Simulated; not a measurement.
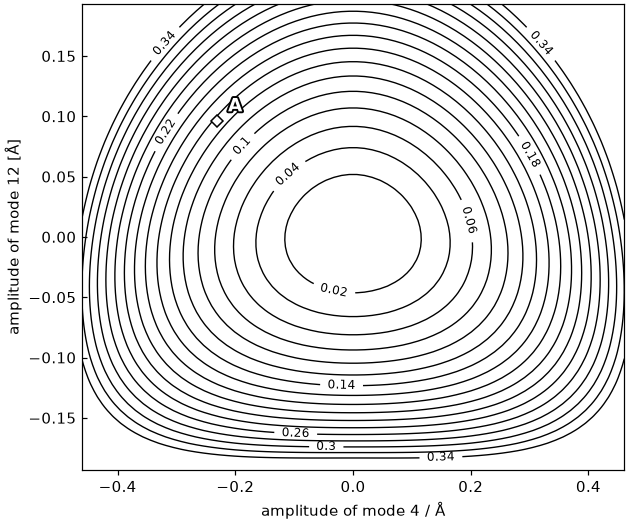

Ga2AsP (R3m, No. 160; 4 atoms in the cell). 
- The energy is mapped over two normal modes frozen in (zone-centre modes of the 4-atom cell of this scan).
- First axis: amplitude of mode 4 (69 cm⁻¹), largest displacement. Second axis: amplitude of mode 12 (338 cm⁻¹), largest displacement.
- Nothing is relaxed (the cell and all other modes fixed).
- The grid has 5 × 5 points; 15 points were computed and 10 follow by symmetry.
- Points are written as (first, second).
- All energies are given in eV per cell relative to the lowest grid point.
- Method: DFT PBE, scalar-relativistic, plane waves, PAW. Settings: cutoff 420 eV, k-mesh 9×9×9, gaussian smearing 0.05 eV, no spin polarisation.

Drawn: contour lines labelled in eV (none above 0.34), the point A. Between grid points the surface is interpolated.

Q: Is A at rest? If not, where is it pushed?

A: A, at (−0.23 Å, 0.097 Å), is not a stationary point. The computed force is 0.78 eV for each Å towards larger values of the first coordinate and 1.3 eV for each Å towards smaller values of the second coordinate.

PAW datasets: the set soft_1.

Time and hardware: the run behind this (4 atoms in its input) took 10 min of wall time on one thread of Intel Xeon Platinum 8488C (Sapphire Rapids). The command was `dft run input.yaml --threads 1 --pin off --max-ram 2048MiB --backend cpu --events-out ev --progress --plain --runs-dir out`. The host was shared, and the program was a development build.
